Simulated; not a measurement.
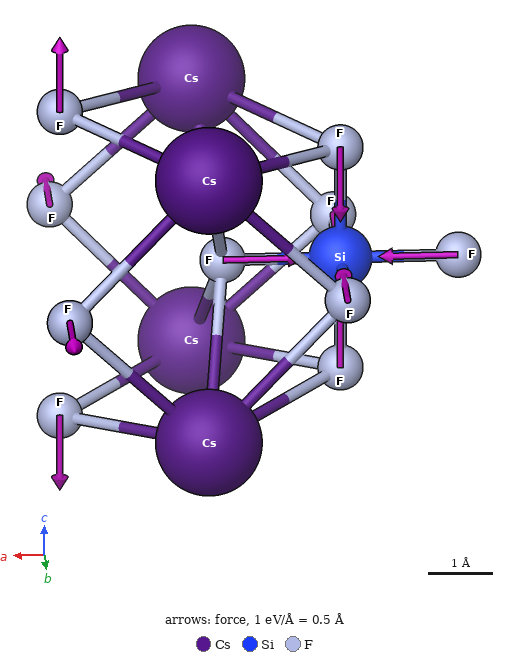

Starting geometry of solid Cs$_{2}$SiF$_{6}$ (built on the database_225 type) (coarse preliminary run) with the computed forces as purple arrows. A ball-and-stick model of the atoms within 4.2 Å of the atom that moves most (axes of the conventional cell (4 times the calculation's cell)), seen from a free direction. Lengths and directions refer to the drawn axes.

Case: structure reported for this formula (Fm-3m, No. 225).

The calculation used DFT PBE, scalar-relativistic, plane waves, PAW. (plane-wave cutoff 420 eV; k-point mesh 4 × 4 × 4; occupations gaussian; smearing width 0.1 eV; no spin polarisation; cell and atoms relaxed; force threshold 0.04 eV/Å; at most 70 steps)

Question: What follows when this structure is relaxed?

Answer: It isn't relaxed: the largest force vector, on F atoms, is 2.57 eV/Å. The atoms end up moving mostly along the starting forces (cosine between the two patterns 1.00). The energy falls by 1.348 eV per cell of the calculation in 4 accepted moves (5 points after the start). Largest force component: 2.6 eV/Å at the start, 0.022 eV/Å at the end. The pressure goes from −6.68 to 0.21 GPa. At 1 point the geometry stayed and the basis and grid were re-selected for the new cell (energy shift of 32.3 meV per cell of the calculation at most each time). The largest moves relative to the cell, 0.18 Å, are those of F atoms. Cs and Si stay in place. The volume changes by +5.2 %, with a = b = c 8.890 → 9.041 Å (+1.7 %). Among the contacts that change: F–Si 1.867 → 1.721 Å, Cs–F 3.163 → 3.242 Å. Bond angles that change, for instance: Cs–F–Cs 167.1° → 160.9°, Cs–F–Si 96.5° → 99.6°. The space group stays Fm-3m (No. 225).

Time and hardware: the PBE cell relaxation behind this (9 atoms in its input) took 20 s (wall time) on one thread of Arm Neoverse V2, with a peak memory of 0.44 GiB. Command: `dft run input.yaml --threads 1 --pin off --max-ram 2560MiB --backend cpu --events-out ev --progress --plain --runs-dir out`. The host was shared, so the time is rough. The program was a development build.
